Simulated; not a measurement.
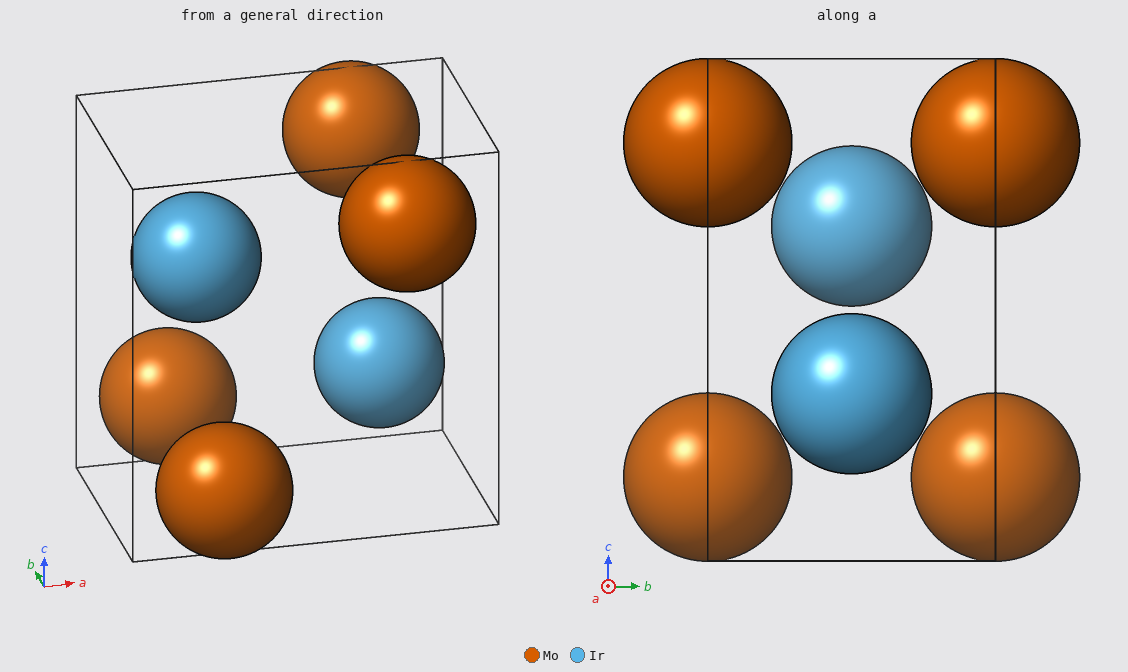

The image is a spheres-only drawing of a crystal, viewed from a general direction and along the a axis. Lines trace the edges of the conventional unit cell.

Unit-cell dimensions: a = 4.43 Å, b = 2.75 Å, c = 4.80 Å, α = 90.00°, β = 90.00°, γ = 90.00°.

What is the chemical formula?

Answer. MoIr. The cell holds 2 Mo, 2 Ir, counting shared atoms by their share.

Which of the 230 space groups is it?

Answer. Pmma (No. 51), with Mo on 2e and Ir on 2f.

The structure comes from a structure as deposited in the Crystallography Open Database. Earlier steps of the study may have refined or changed the cell and positions. A calculation with the program used it as input.

At this level of theory the cell isn't at rest (stretched, at -8 GPa), so its distances can differ from those at equilibrium, the more so the softer the solid.

The LDA single point behind this (4 atoms in its input) needed 4 s of wall time on one thread (processor not recorded). The program was a development build.
